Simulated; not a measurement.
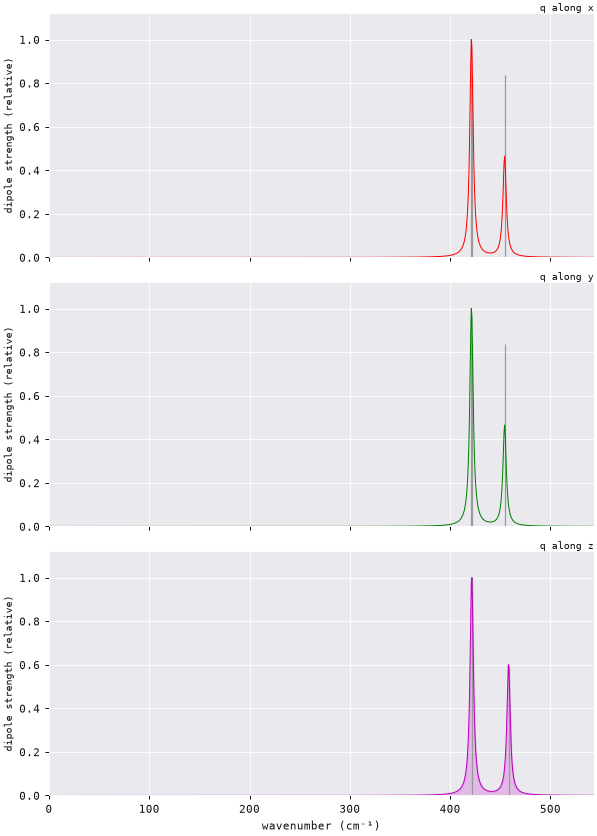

Polar optical modes, transverse and longitudinal, for each direction of approach to the zone centre for AlAs, space group P6_3mc (No. 186). Lines are broadened by Lorentzians of 4 cm⁻¹ full width; each panel is scaled to its strongest line.

Along x the polar lines lie at 421.1, 421.5, 454.3 cm⁻¹; along y the polar lines lie at 421.1, 421.5, 454.3 cm⁻¹; along z the polar lines lie at 421.5, 458.2 cm⁻¹ (lines above 2 % of the strongest).

Method: optical phonons of an insulator on the approach to the zone centre along x, y and z with the field of polar modes, imaginary frequencies are negative; plane waves with PAW datasets. Level: LDA, no spin polarisation.

- wave cutoff: 420 eV
- k mesh: 12×12×6
- occupations: fixed
- pressure: 15 GPa

The given structure:
```
Al As
1.0
     3.77770    0.00000    0.00000
    -1.88885    3.27159    0.00000
     0.00000    0.00000    6.23229
Al As
2 2
Direct
  0.33333 0.66667 0.00137
  0.66667 0.33333 0.50137
  0.33333 0.66667 0.37463
  0.66667 0.33333 0.87463
```

Caveats: response not fully shown to be converged on the k mesh.

Timing: the LDA phonon run behind this needed 8.3 min (wall time) on one thread of Arm Neoverse V1, with a peak memory of 1.8 GiB. Launch command: `dft run input.yaml --threads 1 --pin off --max-ram 3072MiB --backend cpu --events-out ev --progress --plain --runs-dir out`. The host was shared, so the time is rough. The program was a development build.
